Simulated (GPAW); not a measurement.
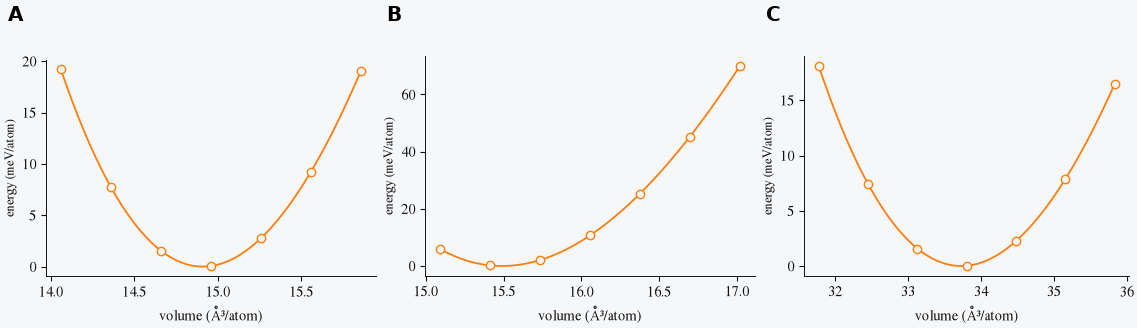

Each panel shows the energy against volume for one of these solids: Si, Fmmm (No. 69); Sn, Fd-3m (No. 227); TaGe₂, P6_222 (No. 180).

Method: PAW DFT in plane waves, on a grid or in atomic orbitals, no spin polarisation; energies at scaled volumes of the given cell, shape and fractions fixed, counted from the fit's minimum, third-order Birch-Murnaghan fit (GPAW 26.7.0). Level: LDA.

Question: Which panel belongs to which solid?

Answer: A is Si (energy from 0.06 meV/atom to 19.20 meV/atom, V0 14.91 Å³/atom, B0 114 GPa); B is TaGe₂ (energy from 0.22 meV/atom to 69.87 meV/atom, V0 15.49 Å³/atom, B0 178 GPa); C is Sn (energy from 0.02 meV/atom to 18.09 meV/atom, V0 33.73 Å³/atom, B0 45.4 GPa).

For Si, limits of the calculation: the atomic fractions, and in a volume scan the shape, are frozen while scaling, which makes layered, chain and framework solids too stiff.

For TaGe₂, limits of the calculation: the atomic fractions, and in a volume scan the shape, are frozen while scaling, which makes layered, chain and framework solids too stiff.

Timing: 3 timed runs behind this (LDA equation of state; inputs of 2 to 9 atoms) took 85 s to 5.8 min of wall time each, on one thread of various Arm Neoverse and Intel Xeon processors. The hosts were shared with other jobs.
